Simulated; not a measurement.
Si: single-point calculation

System: Si (4 atoms in the cell).
Method: DFT, PBEsol, plane waves, PAW, no spin polarisation.

The structure derives from a Materials Project entry. Some settings of this run were made unusual or wrong on purpose. Figures and captions count atoms from 1; the log counts them from 0 in places.

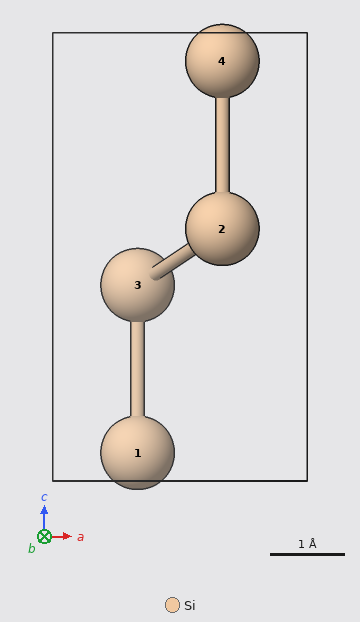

*The input geometry (ball-and-stick view of the cell of the calculation, along the b axis; atoms are numbered from 1 in the order of the input).*

Near neighbours in the crystal (not all of them lie inside the picture): Si has 4 Si at 2.27 to 2.42 Å.

What the run reported:

| quantity | value |
| --- | --- |
| outcome | converged |
| space group (tolerance 0.01 Å) | P6₃/mmc (194) |
| electrons treated | 16 |
| free energy | −2485.6520 eV |
| Fermi energy | 6.023 eV |
| gap on the k-point mesh | none (metallic) |
| pressure | −2.71 GPa |
| largest force (length of the vector) | 0.963 eV/Å |
| hardware | 1 thread of AMD EPYC (Zen 3), 32 GiB of memory available, shared host |
| wall time | 7 s |
| peak memory | 0.41 GiB |

Diagnosis:

The input was spoiled on purpose: a density cutoff below the usual four times the waves' (`basis.ecutrho_ratio`). The density grid cannot represent the products of the waves. The run converged all the same; its numbers are those of the faulty input and shouldn't be used. The program warns: the cutoff is below the recommended one.

Input file:
```yaml
crystal:
  lattice:
    - [3.9845701589, 0.0, 0.0]
    - [-1.9922850795, 3.4507389808, 0.0]
    - [0.0, 0.0, 6.0793171202]
  atoms:
    - { symbol: Si, position: [0.3333333333, 0.6666666667, 0.0630095] }
    - { symbol: Si, position: [0.6666666667, 0.3333333333, 0.5630095] }
    - { symbol: Si, position: [0.3333333333, 0.6666666667, 0.4369905] }
    - { symbol: Si, position: [0.6666666667, 0.3333333333, 0.9369905] }
basis:
  ecutwfc: 420
  ecutrho_ratio: 2
kpoints:
  mp_grid: { grid: [12, 12, 6] }
hamiltonian:
  xc: pbesol
scf:
  occupations: { method: gaussian, width: 0.03 }
  max_iter: 75
output:
  forces: true
  eigenvalues: true
  stress: true
```

Run as:
```bash
dft run input.yaml --threads 1 --pin off --max-ram 2560MiB --backend cpu --events-out ev --progress --plain --runs-dir out
```

Output:
```
Warning: basis.ecutrho_ratio = 2 (ecutrho = 840 eV) is below the records' recommended 1680 eV
settings of this run that can trade accuracy for cost: basis.ecutrho_ratio < 4. Do not mix this run's numbers with those of runs without the same settings; the input reference describes each key
Engine: dft, x86_64-unknown-linux-gnu
Pseudopotentials: kind: paw
Pseudopotential: Si, paw, valence charge 4, recommended cutoff 420 eV (normal), Si.paw
Functional definition: PBEsol
  exchange = pbesol_x
  correlation = pbesol_c
Crystal: 4 atoms, lattice volume = 83.589 Å³
Basis set: ecut = 420 eV, 1677 PW (Γ), exchange–correlation on 48×48×72 points (8 copies of the dense FFT grid, shifted against one another)
Bands: 12, of which v1, the nominal top of the filled ones, is band 8 counted from 1 (7 counted from 0)
Symmetry: 24 space group operations
Space group: P63/mmc (ITA 194), of the structure as read, at distance tolerance 4.4e-5 Å
k-points: 76 of 864
Non-local potential: Si, projectors of the file, l = 0: 2, l = 1: 2, l = 2: 2
PAW form: soft (Blöchl's): semilocal exchange-correlation on the pseudo side does not see the compensation charge
PAW frozen core: Si, regenerated for the run's functional, and the local potential with it (the file was generated under x = pbe(κ = 0.804, μ = 0.2195149727645171), c = pbe(β = 0.06672455060314922))
PAW one-centre angular grid: Si, 110 points (default); XC on 64 Gauss nodes
Initial density: superposition of atomic densities (neutral atoms: chi_scale 0, normalization atom), corrected by the library's trained network
Initial wavefunctions: pseudopotential atomic-orbital guess
Functional: x = pbesol(κ = 0.804, μ = 0.12345679012345678), c = pbesol(β = 0.046)
SCF iter   1: F=—  HF=-2485.652910 eV  |F-HF|=—  |Δ(HF+E_count)|=         —  Δρ=2.27e-3  dr2=5.88e-3  ethr=1.77e-3  ⟨swp⟩=6.4  Hψ=6630  notcnv=0
preconditioner: auto → Kerker (q_TF=auto, 2.071 Å⁻¹)  [metal: Δε(μ)=0.004 eV  Ē_g=7.638 eV  σ=0.030 eV  W_gap=0.07  n_scr=10 (ndim 8)  ℏωp=16.2 eV  f_vac=0.000  D(μ)=0.20/eV (n_scr^D=0)]
SCF iter   2: F=—  HF=-2485.652626 eV  |F-HF|=—  |Δ(HF+E_count)|=   2.84e-4  Δρ=1.34e-3  dr2=2.37e-3  ethr=3.67e-5  ⟨swp⟩=1.9  Hψ=1868  notcnv=0
SCF iter   3: F=—  HF=-2485.652116 eV  |F-HF|=—  |Δ(HF+E_count)|=   5.11e-4  Δρ=2.12e-4  dr2=7.61e-5  ethr=1.48e-5  ⟨swp⟩=2.5  Hψ=1525  notcnv=0
SCF iter   4: F=—  HF=-2485.651947 eV  |F-HF|=—  |Δ(HF+E_count)|=   1.69e-4  Δρ=7.57e-5  dr2=4.17e-6  ethr=4.76e-7  ⟨swp⟩=2.9  Hψ=1588  notcnv=0
SCF iter   5: F=—  HF=-2485.651952 eV  |F-HF|=—  |Δ(HF+E_count)|=   5.40e-6  Δρ=1.65e-5  dr2=2.77e-7  ethr=2.61e-8  ⟨swp⟩=2.2  Hψ=1417  notcnv=0
SCF iter   6: F=-2485.651953 eV  HF=-2485.651953 eV  |F-HF|=3.24e-9  |Δ(HF+E_count)|=   4.07e-7  Δρ=3.47e-6  dr2=8.04e-9  ethr=6.25e-10  ⟨swp⟩=5.7  Hψ=4477  notcnv=0
SCF 1 converged in 6 iterations: F = -2485.651953 eV  dr2 = 8.04e-9
  greatest PAW one-centre occupation: 0.636 electrons in one spin orbital (limit 2), on the Si atom at site 3 (counted from 0), in its partial waves of l = 0
SCF converged after 6 iterations
Free energy (F): -2485.651953 eV
Harris-Foulkes:  -2485.651953 eV  (|F-HF|=3.24e-9)
Internal energy: -2485.651856 eV  (E = F + TS)
E sigma→0 (E₀):  -2485.651905 eV
Entropy (-TS):   -0.000096 eV (-0.024 meV/atom)
Fermi energy:    6.023464 eV
--- Per-component energies (eV) ---
  E_band       = 12.480127
  E_kinetic    = 158.819817
  E_local      = -117.695859  (includes V_loc(G=0)·N_el)
  E_nonlocal   = 103.381544
  E_hartree    = 31.715853
  E_xc         = -217.574628
  E_vxc        = -185.844532  (∫ρ·V_xc dr)
  E_paw        = -1995.481767  (= ΣΔE_a)
  E_vpaw       = -9.612818  (= ΣTr[D̂ρ^β])
  E_aug_tail   = 0.000074  (compensation charges beyond the density's cutoff)
  E_ewald      = -448.943134
  E_core_change = 0.126243  (= ΣΔE_core)
  E_smearing   = -0.000096  (= −TS)
  E_closure    = -0.000000  (closes the sum)
  Σ components = -2485.651953   (vs F -2485.651953, Δ=0.00e0)
--- Forces (eV/Å), atoms counted from 1 ---
  atom   1  Si     0.00000000     0.00000000    -0.96275515
  atom   2  Si     0.00000000    -0.00000000    -0.96275515
  atom   3  Si     0.00000000     0.00000000     0.96275515
  atom   4  Si     0.00000000    -0.00000000     0.96275515
  max |Σ_I F_I| component: 2.22e-16 eV/Å
--- Stress (GPa, compression-positive) ---
       -8.619950      -0.000000       0.000000
       -0.000000      -8.619950       0.000000
        0.000000       0.000000       9.123037
  P = ⅓ Tr σ = -2.7056 GPa (-27.056 kbar)
--- Band table (eV; the first three rows and the last of 76) ---
  k-point 0: bands = ["-5.9959", "-3.2129", "-1.2518", "4.1089", "4.1089", "5.6661", "6.0146", "6.0437", "6.0437", "7.5128", "7.5128", "8.6636"]
  k-point 1: bands = ["-5.8954", "-3.6855", "-0.6102", "4.1910", "4.1910", "4.9831", "5.7952", "5.7952", "6.1307", "7.7178", "7.7178", "8.5351"]
  k-point 2: bands = ["-5.5960", "-4.4443", "0.6464", "3.6116", "4.4325", "4.4325", "5.3031", "5.3031", "6.4776", "7.8019", "8.1509", "8.1509"]
  k-point 75: bands = ["-2.8869", "-2.8869", "-1.2687", "-1.2687", "1.7146", "1.7146", "4.3006", "4.3006", "7.8748", "7.8748", "9.9919", "9.9919"]
settings of this run that can trade accuracy for cost: basis.ecutrho_ratio < 4. Do not mix this run's numbers with those of runs without the same settings; the input reference describes each key
```
